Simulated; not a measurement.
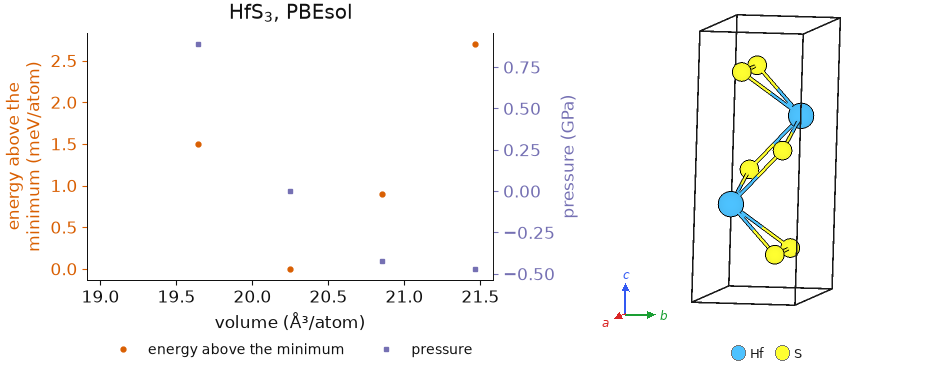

The picture above shows the energy above the minimum and pressure against volume for HfS₃, space group P2_1/m (No. 11). The conventional cell is drawn beside the plot.

Cell as given: a = 5.039 Å, b = 3.568 Å, c = 9.079 Å, α = 90.00°, β = 97.09°, γ = 90.00°; 8 atoms.

Calculation: third-order Birch-Murnaghan fit to density functional energies at scaled volumes of the given relaxed cell, shape and atoms relaxed at each volume (as far as symmetry leaves them free); energies count from the fitted minimum; plane waves with PAW datasets, Γ-centred k mesh. Level: PBEsol, no spin polarisation.

wave cutoff 420 eV; k mesh 6×8×4; occupations Gaussian; smearing width 0.02 eV.

The point at volume 19.034 Å³/atom is left out of the plot. What does the calculation give there?

| volume (Å³/atom) | energy above the minimum (meV/atom) | pressure (GPa) |
| --- | --- | --- |
| 19.034 | 7.4 | 2.29 |

Caveats: pressure derivative unusual.

Time and hardware: 5 of the runs behind this (inputs of 8 atoms) needed 75 s to 1.8 min of wall time each (median 1.8 min), on 2 to 4 threads of Intel Xeon Platinum 8488C (Sapphire Rapids). The hosts were shared, and the program was a development build.
